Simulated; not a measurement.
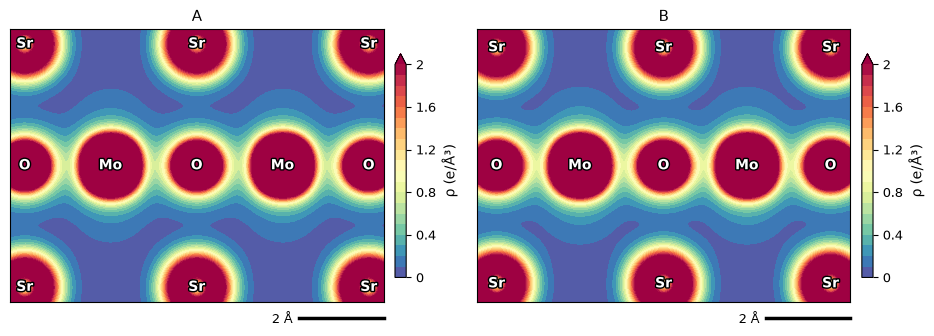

SrMoO₃. The valence electron density of two cells that differ in size, on the (101) plane of each (indices in the axes of the calculation cell), at one length scale and on one colour scale: A has 13.5 Å³ an atom and B 12.4.

The calculation used an electronic-structure code, DFT PBE, scalar-relativistic, plane waves, PAW.

In a PAW calculation such maps are meaningful between the atoms, not at the nuclei.

The larger cell:

```
Sr Mo O
1.0
     4.07507    0.00000    0.00000
     0.00000    4.07507    0.00000
     0.00000    0.00000    4.07507
Sr Mo O
1 1 3
Direct
  0.50000 0.50000 0.50000
  0.00000 0.00000 0.00000
  0.50000 0.00000 0.00000
  0.00000 0.50000 0.00000
  0.00000 0.00000 0.50000
```

The smaller cell: a = 3.956 Å, b = 3.956 Å, c = 3.956 Å, α = 90.00°, β = 90.00°, γ = 90.00°.

Question: What does the compression do to the bonding and the properties?

Answer: From the larger cell to the smaller, Sr–O goes from 2.88 to 2.80 Å, and the density at its midpoint from 0.11 to 0.13 e/Å³; Mo–O goes from 2.04 to 1.98 Å, and the density at its midpoint from 0.71 to 0.83 e/Å³; the pressure goes from −9 to 6 GPa.

Two timed runs behind this (PBE single point; inputs of 5 atoms) needed 6.9 s of wall time each, on one thread of Arm Neoverse V2. Launch command: `dft run input.yaml --threads 1 --pin off --max-ram 2560MiB --backend cpu --events-out ev --progress --plain --runs-dir out`. The hosts were shared, so the times are rough. The program was a development build.
